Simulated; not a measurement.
System: RuN.

```xyz
8
Lattice="4.6142 0.0000 0.0000 0.0000 0.0000 -4.6142 0.0000 4.6142 0.0000" Properties=species:S:1:pos:R:3 pbc="T T T"
Ru    2.3071    0.0000   -2.3071
Ru    0.0000    2.3071   -2.3071
Ru    0.0000    0.0000    0.0000
Ru    2.3071    2.3071    0.0000
N     3.4607    1.1536   -3.4607
N     1.1536    3.4607   -3.4607
N     1.1536    1.1536   -1.1536
N     3.4607    3.4607   -1.1536
```

Space group F-43m; a structure from a database of computed crystals, not necessarily the ambient phase; changed on purpose from its base cell (volume × 1.06); computed pressure about −14 GPa in this cell; computed without spin polarisation.

The calculation used DFT r2SCAN, scalar-relativistic, plane waves, PAW.

What will maps of the valence pseudo-density and electron localisation function show?

Ru–N (2.00 Å): ρ at the midpoint is about 0.94 e/Å³; the ELF peaks at about 0.85 in the valence shell of N, 0.6 Å from its nucleus, and is about 0.30 at the midpoint.

Does the calculation make it a metal, or give it a gap?

It has no gap at the Fermi level in this calculation; for some compounds with open d or f shells that is a failure of the functional, or of the magnetic order tried, and not a property.

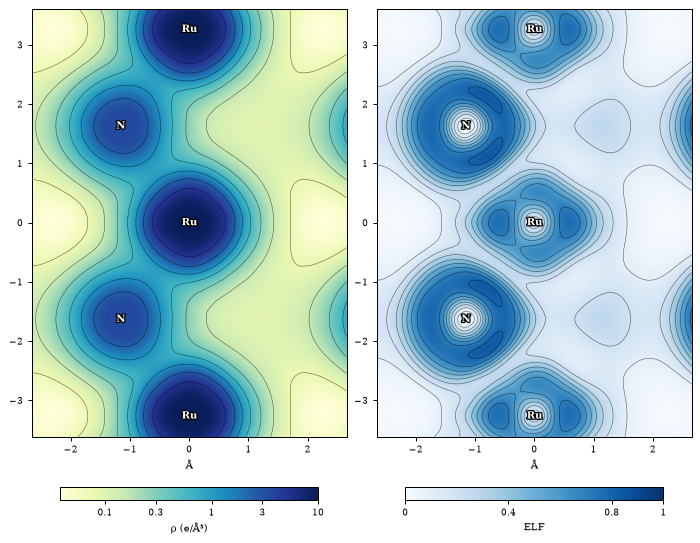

Computed valence pseudo-density and electron localisation function on the (011) plane of the conventional cell, in this order. 

The density is the valence pseudo-density of a PAW calculation; it isn't the true density close to the nuclei.

Run time: the r2SCAN single point behind this (2 atoms in its input) took 13 s (wall time) on one thread of Arm Neoverse V2. Launch command: `dft run input.yaml --threads 1 --pin off --max-ram 2560MiB --backend cpu --events-out ev --progress --plain --runs-dir out`. The host was shared, so the time is rough. The program was a development build.
